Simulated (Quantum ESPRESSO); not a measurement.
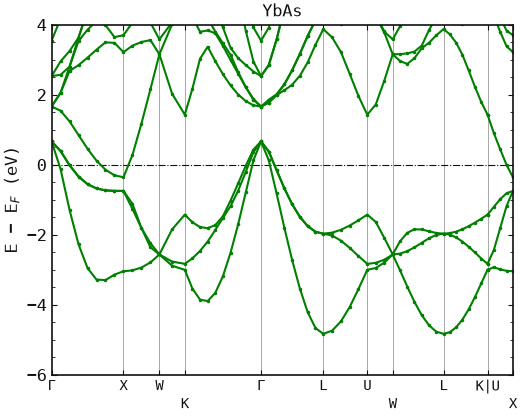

Band structure of rocksalt YbAs, space group Fm-3m (No. 225), 2 atoms in the primitive cell (cubic a = 5.698 Å). Method: PBE, PseudoDojo 0.4 SR PBE 3plus, collinear spin, ferromagnetic start that ends with little or no moment, no spin-orbit coupling, 8×8×8 k mesh, 1225 eV cutoff, Fermi-Dirac smearing of 0.05 eV (Quantum ESPRESSO). Energies are counted from the Fermi level. The path has few k points, so lines between them are rough.

A metal: bands cross the Fermi level along this path. At K the nearest levels lie 1.43 eV below and 1.43 eV above the Fermi level.

The 4f electrons are frozen in the core as for a trivalent ion, so they carry no moment and show no levels, and Eu and Yb are often divalent. Spin-orbit coupling is left out, which matters for Yb and As. Bands are joined in order of energy, so crossings between the computed points show as kinks or gaps.

Cost: the PBE band structure behind this (2 atoms in its input) needed 2.8 min (wall time) on one thread of Intel Xeon Platinum 8581C (Emerald Rapids). The host was shared with other jobs. The version of Quantum ESPRESSO was 7.5.
